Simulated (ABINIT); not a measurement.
**Positron calculation, with input and output: Ta2C (part 1 of 2)**

- system: Ta2C (P-3m1, 3 atoms in the cell)
- method: Kohn-Sham DFT of a periodic cell, LDA, JTH PAW LDA v2.0, no spin polarisation (ABINIT 10.8.3)

The structure derives from an entry of the Crystallography Open Database.

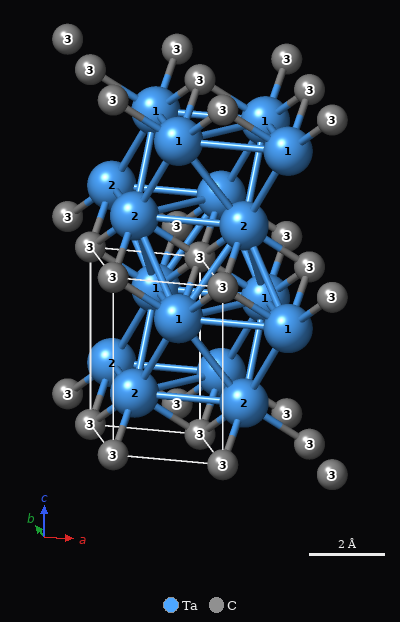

Figure 1. The structure as given in the input (ball-and-stick view of the cell of the calculation, repeated 2 × 2 × 2, seen slightly off an axis; atoms are numbered from 1 in the order of the input). An atom can appear more than once, as a periodic image.

Summary:

```json
{"quantity": "outcome", "value": "converged"}
{"quantity": "space group (tolerance 0.01 Å)", "value": "P-3m1 (164)"}
{"quantity": "electrons treated", "value": "30"}
{"quantity": "free energy", "value": "−3383.1285 eV"}
{"quantity": "positron lifetime (one of the program's estimates)", "value": "124.4 ps"}
{"quantity": "Fermi energy", "value": "2.631 eV"}
{"quantity": "gap on the k-point mesh", "value": "none (metallic)"}
{"quantity": "pressure", "value": "−9.42 GPa"}
{"quantity": "largest force (length of the vector)", "value": "0.074 eV/Å"}
{"quantity": "hardware", "value": "1 thread of Arm Neoverse V1, 112 GiB of memory available, shared host"}
```

Points of doubt noted for this run: cutoff too low for stress; PAW basis incomplete for positron. Spin–orbit coupling is left out, which matters for Ta. The cell is under a tension of 9.4 GPa at this level, so it is not at its volume of zero pressure.

The input:
```
# Datasets
ndtset 2

# Pseudopotentials
pp_dirpath "./"
pseudos "Ta.LDA_PW-JTH.xml, C.LDA_PW-JTH.xml"

# Structure
acell 3*1.0 Angstrom
rprim
     3.1059000000     0.0000000000     0.0000000000
    -1.5529500000     2.6897883016     0.0000000000
     0.0000000000     0.0000000000     4.9464000000
ntypat 2
znucl 73 6
natom 3
typat 1 1 2
xred
            2/3            1/3   0.7479900000
            1/3            2/3   0.2520100000
            0.0            0.0            0.0

# Plane-wave basis
ecut 435.382180 eV
pawecutdg 32.0

# Exchange and correlation
ixc 7

# SCF cycle
nstep 80

# Output
iomode 3
prteig 0
prtebands 0
prtwf 0

# Dataset 1: electrons
kptopt1 1
ngkpt1 7 7 4
nshiftk1 1
shiftk1 0.0 0.0 0.0
nband1 19
occopt1 3
tsmear1 0.05 eV
tolvrs1 1.0e-10
prtden1 1

# Dataset 2: positron in the electrons' density
positron2 1
ixcpositron2 11
getden2 1
kptopt2 0
nkpt2 1
kpt2 0.0 0.0 0.0
nband2 1
occopt2 2
occ2 1.0
posocc2 1.0
toldfe2 1.0e-7
nline2 10
nnsclo2 2
optforces2 0
optstress2 0
prtden2 0
```

Run as:
```bash
abinit run.abi > log 2>&1
```

Output:
```
.Version 10.8.3 of ABINIT
 DATASET    1 : space group P-3 m 1 (#164); Bravais hP (primitive hexag.)
================================================================================
 Values of the parameters that define the memory need for DATASET  1.
     intxc =       0    ionmov =       0      iscf =      17    lmnmax =      18
     lnmax =       6     mgfft =      36  mpssoang =       3    mqgrid =    3001
     natom =       3  nloc_mem =       2    nspden =       1   nspinor =       1
    nsppol =       1      nsym =      12    n1xccc =       1    ntypat =       2
    occopt =       3   xclevel =       1
       mpw =         862          nfft =       20736          nkpt =          28
 PAW method is used; the additional fine FFT grid is defined by:
   mgfftf=        48    nfftf =     43200
================================================================================
================================================================================

 DATASET    2 : space group P-3 m 1 (#164); Bravais hP (primitive hexag.)
================================================================================
 Values of the parameters that define the memory need for DATASET  2.
     intxc =       0    ionmov =       0      iscf =      17    lmnmax =      18
     lnmax =       6     mgfft =      36  mpssoang =       3    mqgrid =    3001
     natom =       3  nloc_mem =       2    nspden =       1   nspinor =       1
    nsppol =       1      nsym =      12    n1xccc =       1    ntypat =       2
    occopt =       2   xclevel =       1
       mpw =         423          nfft =       20736          nkpt =           1
 PAW method is used; the additional fine FFT grid is defined by:
   mgfftf=        48    nfftf =     43200
================================================================================
================================================================================

--------------------------------------------------------------------------------
------------- Echo of variables that govern the present computation ------------
--------------------------------------------------------------------------------
 -outvars: echo values of preprocessed input variables --------
            acell      1.8897261259E+00  1.8897261259E+00  1.8897261259E+00 Bohr
              amu      1.80947900E+02  1.20110000E+01
             ecut      1.60000000E+01 Hartree
           getden1          0
           getden2          1
              ixc           7
      ixcpositron1          1
      ixcpositron2         11
           jdtset        1    2
           kptopt1          1
           kptopt2          0
         kptrlatt        7    0    0      0    7    0      0    0    4
          kptrlen1     3.73893652E+01
          kptrlen2     3.00000000E+01
            natom           3
            nband1         19
            nband2          1
           ndtset           2
            ngfft          24      24      36
          ngfftdg          30      30      48
             nkpt1         28
             nkpt2          1
            nline1          4
            nline2         10
           nnsclo1          0
           nnsclo2          2
            nstep          80
             nsym          12
           ntypat           2
           occopt1          3
           occopt2          2
        optforces1          2
        optforces2          0
        optstress1          1
        optstress2          0
        pawecutdg      3.20000000E+01 Hartree
         positron1          0
         positron2          1
           prtden1          1
           prtden2          0
        prtebands           0
           prteig           0
            prtwf           0
            rprim      3.1059000000E+00  0.0000000000E+00  0.0000000000E+00
                      -1.5529500000E+00  2.6897883016E+00  0.0000000000E+00
                       0.0000000000E+00  0.0000000000E+00  4.9464000000E+00
           shiftk1     0.00000000E+00  0.00000000E+00  0.00000000E+00
           shiftk2     5.00000000E-01  5.00000000E-01  5.00000000E-01
          spgroup         164
           toldfe1     0.00000000E+00 Hartree
           toldfe2     1.00000000E-07 Hartree
           tolvrs1     1.00000000E-10
           tolvrs2     0.00000000E+00
           tsmear1     1.83746611E-03 Hartree
           tsmear2     1.00000000E-02 Hartree
            typat      1  1  2
           useylm           1
           xangst      1.5529500000E+00  8.9659610053E-01  3.6998577360E+00
                       2.0863268231E-17  1.7931922011E+00  1.2465422640E+00
                       0.0000000000E+00  0.0000000000E+00  0.0000000000E+00
            xcart      2.9346501872E+00  1.6943210756E+00  6.9917178259E+00
                       3.9425863047E-17  3.3886421511E+00  2.3556234833E+00
                       0.0000000000E+00  0.0000000000E+00  0.0000000000E+00
             xred      6.6666666667E-01  3.3333333333E-01  7.4799000000E-01
                       3.3333333333E-01  6.6666666667E-01  2.5201000000E-01
                       0.0000000000E+00  0.0000000000E+00  0.0000000000E+00
            znucl       73.00000    6.00000

================================================================================

 chkinp: Checking input parameters for consistency, jdtset=   1.

 chkinp: Checking input parameters for consistency, jdtset=   2.

================================================================================
== DATASET  1 ==================================================================

--- !DatasetInfo
iteration_state: {dtset: 1, }
dimensions: {natom: 3, nkpt: 28, mband: 19, nsppol: 1, nspinor: 1, nspden: 1, mpw: 862, }
cutoff_energies: {ecut:  16.0, pawecutdg:  32.0, }
electrons: {nelect:   3.00000000E+01, charge:   0.00000000E+00, occopt:   3.00000000E+00, tsmear:   1.83746611E-03, }
meta: {optdriver: 0, ionmov: 0, optcell: 0, iscf: 17, paral_kgb: 0, }
...

 Exchange-correlation functional for the present dataset will be:
  LDA: Perdew-Wang 92 LSD fit to Ceperley-Alder data - ixc=7
  J.P.Perdew and Y.Wang, PRB 45, 13244 (1992)

 Real(R)+Recip(G) space primitive vectors, cartesian coordinates (Bohr,Bohr^-1):
 R(1)=  5.8693004  0.0000000  0.0000000  G(1)=  0.1703781  0.0983678  0.0000000
 R(2)= -2.9346502  5.0829632  0.0000000  G(2)=  0.0000000  0.1967356  0.0000000
 R(3)=  0.0000000  0.0000000  9.3473413  G(3)=  0.0000000  0.0000000  0.1069823
 Unit cell volume ucvol=  2.7886333E+02 bohr^3
 Angles (23,13,12)=  9.00000000E+01  9.00000000E+01  1.20000000E+02 degrees

 Coarse grid specifications (used for wave-functions):

 getcut: wavevector=  0.0000  0.0000  0.0000  ngfft=  24  24  36
         ecut(hartree)=     16.000   => boxcut(ratio)=   2.13889

 Fine grid specifications (used for densities):

 getcut: wavevector=  0.0000  0.0000  0.0000  ngfft=  30  30  48
         ecut(hartree)=     32.000   => boxcut(ratio)=   2.00871

--- Pseudopotential description ------------------------------------------------
- pspini: atom type   1  psp file is ./Ta.LDA_PW-JTH.xml
 Pseudopotential format is: paw10
 basis_size (lnmax)=  6 (lmn_size= 18), orbitals=   0   0   1   1   2   2
 Spheres core radius: rc_sph= 2.41973345
 Shapefunction is SIN type: shapef(r)=[sin(pi*r/rshp)/(pi*r/rshp)]**2
 Radius for shape functions =  2.11065461
 Compensation charge density is not taken into account in XC energy/potential

- pspini: atom type   2  psp file is ./C.LDA_PW-JTH.xml
 Pseudopotential format is: paw10
 basis_size (lnmax)=  4 (lmn_size=  8), orbitals=   0   0   1   1
 Spheres core radius: rc_sph= 1.50736703
 Shapefunction is SIN type: shapef(r)=[sin(pi*r/rshp)/(pi*r/rshp)]**2
 Radius for shape functions =  1.30052589
 Compensation charge density is not taken into account in XC energy/potential

   4.67203486E+03                                ecore*ucvol(ha*bohr**3)
--------------------------------------------------------------------------------

================================================================================

--- !BeginCycle
iteration_state: {dtset: 1, }
solver: {iscf: 17, nstep: 80, nline: 4, wfoptalg: 10, }
tolerances: {tolvrs: 1.00E-10, }
...

     iter   Etot(hartree)      deltaE(h)  residm     nres2
 ETOT  1  -122.73040572290    -1.227E+02 4.071E+00 4.775E+00
 ETOT  2  -124.33197773728    -1.602E+00 8.467E-02 1.010E+00
 ETOT  3  -124.32702808846     4.950E-03 1.449E-02 1.651E-01
 ETOT  4  -124.32815755977    -1.129E-03 6.042E-03 8.126E-02
 ETOT  5  -124.32757217467     5.854E-04 4.243E-03 1.265E-03
 ETOT  6  -124.32768790511    -1.157E-04 2.871E-03 1.566E-03
 ETOT  7  -124.32767980714     8.098E-06 1.380E-03 6.580E-05
 ETOT  8  -124.32767990264    -9.549E-08 1.163E-03 9.833E-06
 ETOT  9  -124.32767983605     6.659E-08 6.310E-04 2.026E-06
 ETOT 10  -124.32767983711    -1.063E-09 1.015E-03 7.339E-08
 ETOT 11  -124.32767983709     2.287E-11 9.842E-04 8.317E-09
 ETOT 12  -124.32767983707     1.178E-11 1.325E-03 3.306E-09
 ETOT 13  -124.32767983707     8.654E-12 9.790E-04 3.629E-10
 ETOT 14  -124.32767983707     2.700E-13 1.078E-03 6.230E-11

 At SCF step   14       nres2   =  6.23E-11 < tolvrs=  1.00E-10 =>converged.

 Cartesian components of stress tensor (hartree/bohr^3)
  sigma(1 1)=  3.14519348E-04  sigma(3 2)=  0.00000000E+00
  sigma(2 2)=  3.14519349E-04  sigma(3 1)=  0.00000000E+00
  sigma(3 3)=  3.31647268E-04  sigma(2 1)=  0.00000000E+00

--- !ResultsGS
iteration_state: {dtset: 1, }
comment   : Summary of ground state results
lattice_vectors:
- [  5.8693004,   0.0000000,   0.0000000, ]
- [ -2.9346502,   5.0829632,   0.0000000, ]
- [  0.0000000,   0.0000000,   9.3473413, ]
lattice_lengths: [   5.86930,    5.86930,    9.34734, ]
lattice_angles: [ 90.000,  90.000, 120.000, ] # degrees, (23, 13, 12)
lattice_volume:   2.7886333E+02
convergence: {deltae:  2.700E-13, res2:  6.230E-11, residm:  1.078E-03, diffor: null, }
etotal    :  -1.24327680E+02
entropy   :   0.00000000E+00
fermie    :   9.66829660E-02
cartesian_stress_tensor: # hartree/bohr^3
- [  3.14519348E-04,   0.00000000E+00,   0.00000000E+00, ]
- [  0.00000000E+00,   3.14519349E-04,   0.00000000E+00, ]
- [  0.00000000E+00,   0.00000000E+00,   3.31647268E-04, ]
pressure_GPa:  -9.4215E+00
xred      :
- [  6.6667E-01,   3.3333E-01,   7.4799E-01, Ta]
- [  3.3333E-01,   6.6667E-01,   2.5201E-01, Ta]
- [  0.0000E+00,   0.0000E+00,   0.0000E+00,  C]
cartesian_forces: # hartree/bohr
- [  1.52922555E-29,  -9.71188660E-29,  -1.44828537E-03, ]
- [ -7.64612774E-30,   1.01533360E-28,   1.44828537E-03, ]
- [ -7.64612774E-30,  -4.41449391E-30,  -0.00000000E+00, ]
force_length_stats: {min:   8.82898781E-30, max:   1.44828537E-03, mean:   9.65523577E-04, }
...

 Integrated electronic density in atomic spheres:
 ------------------------------------------------
 Atom  Sphere_radius  Integrated_density
    1        2.41973         10.65632836
    2        2.41973         10.65632836
    3        1.50737          2.50295363
```
